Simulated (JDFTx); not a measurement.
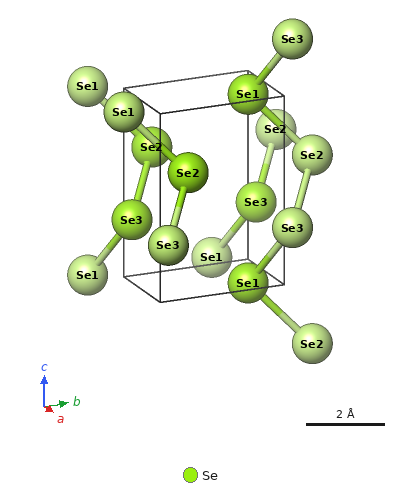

**Figure 1.** The input geometry (ball-and-stick view of the cell of the calculation, seen slightly off an axis; neighbours outside the cell are drawn fainter; atoms are numbered from 1 in the order of the input). Near neighbours in the crystal (not all of them lie inside the picture): Se has 2 Se at 2.37 Å.

# Run report: Se, geometry relaxation (part 1 of 4)

- system: Se (P3₁21, 3 atoms in the cell)
- method: Kohn-Sham DFT of a periodic cell, LDA, PseudoDojo-SR-LDA-0.4.1-standard, no spin polarisation (JDFTx 1.7.0 (patched build))

The structure derives from an entry of the Crystallography Open Database.

Input:
```
lattice \
    8.2509222053    -4.1254611027     0.0000000000 \
    0.0000000000     7.1455082345     0.0000000000 \
    0.0000000000     0.0000000000     9.3609473309
coords-type Lattice
ion Se     0.7746000000     0.7746000000     0.0000000000 1
ion Se     0.0000000000     0.2254000000     0.6666666667 1
ion Se     0.2254000000     0.0000000000     0.3333333333 1

ion-species pseudo/Se.upf
elec-cutoff 43 344
elec-ex-corr lda-PW
kpoint-folding 4 4 3
elec-smearing Fermi 0.0018374661
elec-n-bands 32
electronic-SCF nIterations 100 energyDiffThreshold 1e-09
electronic-minimize nIterations 30 energyDiffThreshold 1e-7
forces-output-coords Cartesian
lattice-minimize nIterations 40 energyDiffThreshold 1e-6

dump-name run.$VAR
dump End Ecomponents EigStats BandEigs Kpoints Forces Stress ElecDensity Dtot KEdensity
```

Run on 1 thread of Arm Neoverse V2, 24 GiB of memory available, shared host.

Launched with:
```bash
jdftx -c 1 -i Se.in -o Se.out
```

Output:
```
*************** JDFTx 1.7.0 (patched build) ***************

Input parsed successfully to the following command list (including defaults):
[... the input with its defaults ...]

---------- Setting up symmetries ----------

Found 24 point-group symmetries of the bravais lattice
Found 6 space-group symmetries with basis
Applied RMS atom displacement 2.54773e-10 bohrs to make symmetries exact.

---------- Initializing the Grid ----------
R =
[      8.25092     -4.12546            0  ]
[            0      7.14551            0  ]
[            0            0      9.36095  ]
unit cell volume = 551.894
G =
[   0.761513    0.43966         -0  ]
[          0    0.87932          0  ]
[          0         -0   0.671213  ]
Minimum fftbox size, Smin = [  72  72  80  ]
Chosen fftbox size, S = [  72  72  80  ]

---------- Initializing tighter grid for wavefunction operations ----------
R =
[      8.25092     -4.12546            0  ]
[            0      7.14551            0  ]
[            0            0      9.36095  ]
unit cell volume = 551.894
G =
[   0.761513    0.43966         -0  ]
[          0    0.87932          0  ]
[          0         -0   0.671213  ]
Minimum fftbox size, Smin = [  52  52  56  ]
Chosen fftbox size, S = [  54  54  56  ]

---------- Exchange Correlation functional ----------
Initalized Slater LDA exchange.
Initalized Perdew-Wang LDA correlation.

---------- Setting up pseudopotentials ----------
Width of ionic core gaussian charges (only for fluid interactions / plotting) set to 0

Reading pseudopotential file 'pseudo/Se.upf':
  'Se' pseudopotential, 'SLA  PW   NOGX NOGC' functional
  Generated using ONCVPSP code by D. R. Hamann
  16 valence electrons, 3 orbitals, 6 projectors, 1001 radial grid points, with lMax = 2
    3D    l: 2   occupation: 10.0   eigenvalue: -1.961952
    4S    l: 0   occupation:  2.0   eigenvalue: -0.642496
    4P    l: 1   occupation:  4.0   eigenvalue: -0.244581
  Core radius for overlap checks: 1.82 bohrs.

Initialized 1 species with 3 total atoms.

Folded 1 k-points by 4x4x3 to 48 k-points.

---------- Setting up k-points, bands, fillings ----------
Adding inversion symmetry to k-mesh for non-inversion-symmetric unit cell.
Reduced to 9 k-points under symmetry.
Computing the number of bands and number of electrons
Calculating initial fillings.
nElectrons:  48.000000   nBands: 32   nStates: 9

----- Setting up reduced wavefunction bases (one per k-point) -----
average nbasis = 7428.229 , ideal nbasis = 7432.794

---------- Setting up ewald sum ----------
Optimum gaussian width for ewald sums = 2.724844 bohr.
Real space sum over 1089 unit cells with max indices [  5  5  4  ]
Reciprocal space sum over 2535 terms with max indices [  6  6  7  ]

---------- Allocating electronic variables ----------
Initializing wave functions:  linear combination of atomic orbitals
Note: number of bands (32) exceeds available atomic orbitals (27)
Se pseudo-atom occupations:   s ( 2 )  p ( 4 )  d ( 10 )
	FillingsUpdate:  mu: +0.286118844  nElectrons: 48.000000
LCAOMinimize: Iter:   0  F: -334.8033366919278251  |grad|_K:  1.465e-03  alpha:  1.000e+00
	FillingsUpdate:  mu: +0.288337699  nElectrons: 48.000000
LCAOMinimize: Iter:   1  F: -334.8106111866733272  |grad|_K:  1.208e-04  alpha:  7.169e-01  linmin:  2.494e-02  cgtest: -1.524e-01
	FillingsUpdate:  mu: +0.288136040  nElectrons: 48.000000
[... 7 lines of inner loops ...]
LCAOMinimize: 	Wrong curvature in test step, increasing alphaT to 2.656003e+00.
	FillingsUpdate:  mu: +0.288105523  nElectrons: 48.000000
LCAOMinimize: Iter:   5  F: -334.8106702405017359  |grad|_K:  2.362e-09  alpha: -2.171e+00  linmin:  4.670e-02  cgtest: -5.165e-01
LCAOMinimize: Converged (|Delta F|<1.000000e-06 for 2 iters).

--------- Lattice Minimization ---------

-------- Electronic minimization -----------
Will mix electronic density at each iteration.
	FillingsUpdate:  mu: +0.288105523  nElectrons: 48.000000
	FillingsUpdate:  mu: +0.275214004  nElectrons: 48.000000
SCF: Cycle:  0   F: -334.896979564483729   dF: -8.631e-02   |Residual|: 1.216e-01   |deigs|: 1.175e-01
	FillingsUpdate:  mu: +0.276198742  nElectrons: 48.000000
SCF: Cycle:  1   F: -334.919973345716699   dF: -2.299e-02   |Residual|: 4.901e-02   |deigs|: 5.321e-03
	FillingsUpdate:  mu: +0.277277352  nElectrons: 48.000000
SCF: Cycle:  2   F: -334.923072802158913   dF: -3.099e-03   |Residual|: 1.617e-02   |deigs|: 2.640e-03
	FillingsUpdate:  mu: +0.277768077  nElectrons: 48.000000
SCF: Cycle:  3   F: -334.923222060871751   dF: -1.493e-04   |Residual|: 3.146e-03   |deigs|: 8.423e-04
	FillingsUpdate:  mu: +0.277958205  nElectrons: 48.000000
SCF: Cycle:  4   F: -334.923238342761977   dF: -1.628e-05   |Residual|: 1.698e-03   |deigs|: 3.411e-04
	FillingsUpdate:  mu: +0.277955324  nElectrons: 48.000000
SCF: Cycle:  5   F: -334.923245095127243   dF: -6.752e-06   |Residual|: 2.440e-04   |deigs|: 7.423e-05
	FillingsUpdate:  mu: +0.277973077  nElectrons: 48.000000
SCF: Cycle:  6   F: -334.923246585983236   dF: -1.491e-06   |Residual|: 1.331e-04   |deigs|: 4.328e-05
	FillingsUpdate:  mu: +0.277980649  nElectrons: 48.000000
SCF: Cycle:  7   F: -334.923247526809007   dF: -9.408e-07   |Residual|: 5.486e-05   |deigs|: 2.748e-05
	FillingsUpdate:  mu: +0.277981900  nElectrons: 48.000000
SCF: Cycle:  8   F: -334.923247844163200   dF: -3.174e-07   |Residual|: 2.932e-05   |deigs|: 1.097e-05
	FillingsUpdate:  mu: +0.277981719  nElectrons: 48.000000
SCF: Cycle:  9   F: -334.923248052389397   dF: -2.082e-07   |Residual|: 1.759e-05   |deigs|: 1.047e-05
	FillingsUpdate:  mu: +0.277982278  nElectrons: 48.000000
SCF: Cycle: 10   F: -334.923248138534234   dF: -8.614e-08   |Residual|: 1.745e-05   |deigs|: 7.289e-06
	FillingsUpdate:  mu: +0.277981394  nElectrons: 48.000000
SCF: Cycle: 11   F: -334.923248202627462   dF: -6.409e-08   |Residual|: 8.135e-06   |deigs|: 8.441e-06
	FillingsUpdate:  mu: +0.277981194  nElectrons: 48.000000
SCF: Cycle: 12   F: -334.923248222307052   dF: -1.968e-08   |Residual|: 4.122e-06   |deigs|: 4.228e-06
	FillingsUpdate:  mu: +0.277981017  nElectrons: 48.000000
SCF: Cycle: 13   F: -334.923248239956934   dF: -1.765e-08   |Residual|: 2.607e-06   |deigs|: 9.834e-06
	FillingsUpdate:  mu: +0.277980905  nElectrons: 48.000000
SCF: Cycle: 14   F: -334.923248244154820   dF: -4.198e-09   |Residual|: 2.472e-06   |deigs|: 5.393e-06
	FillingsUpdate:  mu: +0.277980791  nElectrons: 48.000000
SCF: Cycle: 15   F: -334.923248247771596   dF: -3.617e-09   |Residual|: 1.875e-06   |deigs|: 1.037e-05
	FillingsUpdate:  mu: +0.277980724  nElectrons: 48.000000
SCF: Cycle: 16   F: -334.923248248785626   dF: -1.014e-09   |Residual|: 8.930e-07   |deigs|: 5.638e-06
	FillingsUpdate:  mu: +0.277980747  nElectrons: 48.000000
SCF: Cycle: 17   F: -334.923248249688811   dF: -9.032e-10   |Residual|: 9.275e-07   |deigs|: 4.619e-06
	FillingsUpdate:  mu: +0.277980740  nElectrons: 48.000000
SCF: Cycle: 18   F: -334.923248249929657   dF: -2.408e-10   |Residual|: 8.062e-07   |deigs|: 2.064e-06
SCF: Converged (|Delta E|<1.000000e-09 for 2 iters).

Setting wave functions to eigenvectors of Hamiltonian
# Lattice vectors:
R =
[      8.25092     -4.12546            0  ]
[            0      7.14551            0  ]
[            0            0      9.36095  ]
unit cell volume = 551.894

# Strain tensor in Cartesian coordinates:
[            0            0            0  ]
[            0            0            0  ]
[            0            0            0  ]

# Stress tensor in Cartesian coordinates [Eh/a0^3]:
[  5.58395e-05            0            0  ]
[            0  5.58395e-05            0  ]
[            0            0  1.46693e-05  ]

# Ionic positions in lattice coordinates:
ion Se   0.774600000000000   0.774600000000000   0.000000000000000 1
ion Se   0.000000000000000   0.225400000000000   0.666666666666667 1
ion Se   0.225400000000000   0.000000000000000   0.333333333333333 1

# Forces in Cartesian coordinates:
force Se  -0.002099056912412  -0.003635673220259   0.000000000000000 1
force Se  -0.002099056912411   0.003635673220231   0.000000000000000 1
force Se   0.004198113824822   0.000000000000028   0.000000000000000 1

# Energy components:
   Eewald =     -183.0694919055563616
       EH =      114.7844498401005495
     Eloc =     -305.8857348410134591
      Enl =     -152.8567130149903051
      Exc =      -71.4908161729938030
 Exc_core =       28.6148998926030202
       KE =      234.9801579579572035
-------------------------------------
     Etot =     -334.9232482438932266
       TS =        0.0000000060364272
-------------------------------------
        F =     -334.9232482499296566

LatticeMinimize: Iter:   0  F: -334.923248249929657  |grad|_K:  9.060e-03

#--- Lowdin population analysis ---
# oxidation-state Se +0.051 +0.051 +0.051

-------- Electronic minimization -----------
Will mix electronic density at each iteration.
	FillingsUpdate:  mu: +0.277980740  nElectrons: 48.000000
	FillingsUpdate:  mu: +0.278359714  nElectrons: 48.000000
SCF: Cycle:  0   F: -334.923326732441126   dF: -2.204e-05   |Residual|: 8.061e-04   |deigs|: 1.595e-05
	FillingsUpdate:  mu: +0.278338724  nElectrons: 48.000000
SCF: Cycle:  1   F: -334.923327956096557   dF: -1.224e-06   |Residual|: 3.469e-04   |deigs|: 4.003e-05
	FillingsUpdate:  mu: +0.278323667  nElectrons: 48.000000
SCF: Cycle:  2   F: -334.923328151949022   dF: -1.959e-07   |Residual|: 1.279e-04   |deigs|: 2.283e-05
	FillingsUpdate:  mu: +0.278317645  nElectrons: 48.000000
SCF: Cycle:  3   F: -334.923328171237699   dF: -1.929e-08   |Residual|: 2.577e-05   |deigs|: 6.471e-06
	FillingsUpdate:  mu: +0.278315609  nElectrons: 48.000000
SCF: Cycle:  4   F: -334.923328176821542   dF: -5.584e-09   |Residual|: 1.437e-05   |deigs|: 2.884e-06
	FillingsUpdate:  mu: +0.278314792  nElectrons: 48.000000
SCF: Cycle:  5   F: -334.923328178878023   dF: -2.056e-09   |Residual|: 3.671e-06   |deigs|: 1.140e-06
	FillingsUpdate:  mu: +0.278314560  nElectrons: 48.000000
SCF: Cycle:  6   F: -334.923328179743692   dF: -8.657e-10   |Residual|: 1.494e-06   |deigs|: 5.779e-07
	FillingsUpdate:  mu: +0.278314570  nElectrons: 48.000000
SCF: Cycle:  7   F: -334.923328180131875   dF: -3.882e-10   |Residual|: 9.494e-07   |deigs|: 4.461e-07
SCF: Converged (|Delta E|<1.000000e-09 for 2 iters).

Setting wave functions to eigenvectors of Hamiltonian
LatticeMinimize: 	Wolfe criterion not satisfied: alpha: 1  (E-E0)/|gdotd0|: -0.973841  gdotd/gdotd0: 0.947905 (taking cubic step)

-------- Electronic minimization -----------
Will mix electronic density at each iteration.
	FillingsUpdate:  mu: +0.278314570  nElectrons: 48.000000
	FillingsUpdate:  mu: +0.279077793  nElectrons: 48.000000
SCF: Cycle:  0   F: -334.923469921346225   dF: -8.826e-05   |Residual|: 1.603e-03   |deigs|: 5.897e-05
	FillingsUpdate:  mu: +0.279036918  nElectrons: 48.000000
SCF: Cycle:  1   F: -334.923474624447408   dF: -4.703e-06   |Residual|: 6.942e-04   |deigs|: 7.752e-05
	FillingsUpdate:  mu: +0.279006200  nElectrons: 48.000000
SCF: Cycle:  2   F: -334.923475395119510   dF: -7.707e-07   |Residual|: 2.528e-04   |deigs|: 4.686e-05
	FillingsUpdate:  mu: +0.278994797  nElectrons: 48.000000
SCF: Cycle:  3   F: -334.923475463766522   dF: -6.865e-08   |Residual|: 5.368e-05   |deigs|: 1.185e-05
	FillingsUpdate:  mu: +0.278990365  nElectrons: 48.000000
SCF: Cycle:  4   F: -334.923475484564676   dF: -2.080e-08   |Residual|: 3.042e-05   |deigs|: 6.503e-06
	FillingsUpdate:  mu: +0.278988816  nElectrons: 48.000000
SCF: Cycle:  5   F: -334.923475491998147   dF: -7.433e-09   |Residual|: 7.275e-06   |deigs|: 2.005e-06
	FillingsUpdate:  mu: +0.278988269  nElectrons: 48.000000
SCF: Cycle:  6   F: -334.923475495159948   dF: -3.162e-09   |Residual|: 3.216e-06   |deigs|: 9.140e-07
	FillingsUpdate:  mu: +0.278988299  nElectrons: 48.000000
SCF: Cycle:  7   F: -334.923475496626565   dF: -1.467e-09   |Residual|: 1.738e-06   |deigs|: 3.899e-07
	FillingsUpdate:  mu: +0.278988227  nElectrons: 48.000000
SCF: Cycle:  8   F: -334.923475497340178   dF: -7.136e-10   |Residual|: 1.497e-06   |deigs|: 3.550e-07
	FillingsUpdate:  mu: +0.278988287  nElectrons: 48.000000
SCF: Cycle:  9   F: -334.923475497716367   dF: -3.762e-10   |Residual|: 6.811e-07   |deigs|: 3.515e-07
SCF: Converged (|Delta E|<1.000000e-09 for 2 iters).

Setting wave functions to eigenvectors of Hamiltonian
# Lattice vectors:
R =
[      8.23959     -4.11979            0  ]
[  7.92843e-14      7.13569            0  ]
[            0            0      9.35757  ]
unit cell volume = 550.18

# Strain tensor in Cartesian coordinates:
[  -0.00137367            0            0  ]
[            0  -0.00137367            0  ]
[            0            0 -0.000360951  ]

# Stress tensor in Cartesian coordinates [Eh/a0^3]:
[  6.39605e-05            0            0  ]
[            0  6.39605e-05            0  ]
[            0            0  2.31518e-05  ]

# Ionic positions in lattice coordinates:
ion Se   0.773073117471657   0.773073117471676   0.000000000000000 1
ion Se  -0.000000000000007   0.226926882528312   0.666666666666667 1
ion Se   0.226926882528350   0.000000000000012   0.333333333333333 1

# Forces in Cartesian coordinates:
force Se  -0.001418931773962  -0.002457661924966  -0.000000000000000 1
force Se  -0.001418931773962   0.002457661924946   0.000000000000000 1
force Se   0.002837863547925   0.000000000000020   0.000000000000000 1

# Energy components:
   Eewald =     -183.5394362505578272
       EH =      114.3884083668929890
     Eloc =     -305.0149722563149339
      Enl =     -152.8583235760119408
      Exc =      -71.4882057109076783
 Exc_core =       28.6148999090709886
       KE =      234.9741540282034009
-------------------------------------
     Etot =     -334.9234754896249342
       TS =        0.0000000080914166
-------------------------------------
        F =     -334.9234754977163675

LatticeMinimize: Iter:   1  F: -334.923475497716367  |grad|_K:  7.961e-03  alpha:  3.000e+00  linmin: -1.845e-01

#--- Lowdin population analysis ---
# oxidation-state Se +0.051 +0.051 +0.051
```
